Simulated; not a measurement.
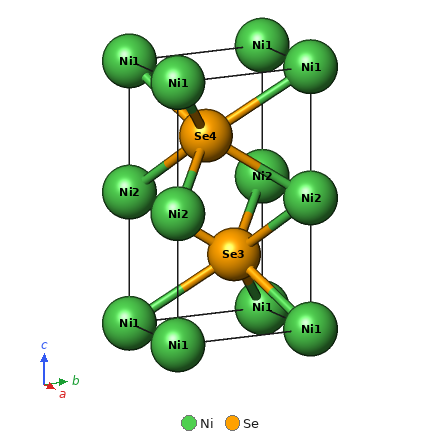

The system is NiSe (P6_3/mmc, No. 194; 4 atoms in the cell); the picture shows the reference structure. 
- The energy is mapped over volume and a fixed ferromagnetic moment.
- The first coordinate is: volume per atom; the second: total spin moment of the cell, held fixed.
- Nothing is relaxed (shape and fractional coordinates fixed).
- Grid: 7 × 9 points.
- Points are written as (first, second).
- Energies are in meV/atom, from the lowest grid point.
- The moment is held fixed and parallel; antiferromagnetic orders weren't tried.
- All numbers below come from DFT PBE, scalar-relativistic, plane waves, PAW. Settings: cutoff 520 eV, k-mesh 15×15×8 in the order of the run's cell vectors, gaussian smearing 0.15 eV.

Its coordinates:

```yaml
crystal:
  lattice:
    - [3.70246, 0.00000, 0.00000]
    - [-1.85123, 3.20643, 0.00000]
    - [0.00000, 0.00000, 5.21647]
  atoms:
    - { symbol: Ni, position: [0.00000, 0.00000, 0.00000] }
    - { symbol: Ni, position: [0.00000, 0.00000, 0.50000] }
    - { symbol: Se, position: [0.33333, 0.66667, 0.25000] }
    - { symbol: Se, position: [0.66667, 0.33333, 0.75000] }
```

Range: volume per atom from 13.62 to 17.34 Å³; total spin moment of the cell, held fixed from 0.00 to 2.00 μB.

Predict the map.

Answer. The lowest grid point is at (15.48 Å³, 0.00 μB). It lies on the edge of the map, which is a mirror line here (the non-magnetic state). The highest grid point, (13.62 Å³, 2.00 μB), lies 228 meV/atom above the lowest.

| second ↓, first → | 13.62 | 14.24 | 14.86 | 15.48 | 16.10 | 16.72 | 17.34 |
| --- | --- | --- | --- | --- | --- | --- | --- |
| 2.00 | 228 | 155 | 111 | 91 | 90 | 105 | 131 |
| 1.75 | 200 | 129 | 88 | 70 | 72 | 88 | 115 |
| 1.50 | 176 | 107 | 68 | 52 | 55 | 73 | 102 |
| 1.25 | 155 | 88 | 51 | 37 | 41 | 60 | 91 |
| 1.00 | 138 | 72 | 36 | 24 | 29 | 50 | 81 |
| 0.75 | 123 | 60 | 25 | 13 | 20 | 41 | 74 |
| 0.50 | 113 | 50 | 16 | 6 | 13 | 35 | 69 |
| 0.25 | 107 | 45 | 11 | 1 | 9 | 32 | 66 |
| 0.00 | 105 | 43 | 10 | 0 | 8 | 31 | 65 |

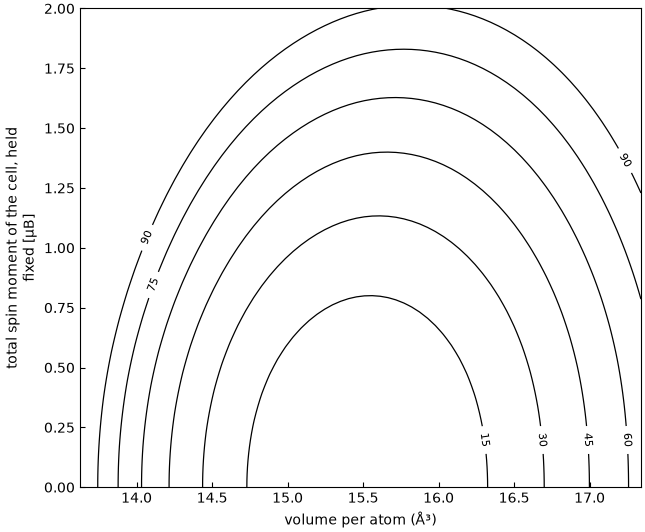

The picture shows contour lines labelled in meV/atom (none above 90). Between grid points the surface is interpolated.

The whole map (63 points run) took 20 min on 4 threads of Arm Neoverse V1 (shared host).
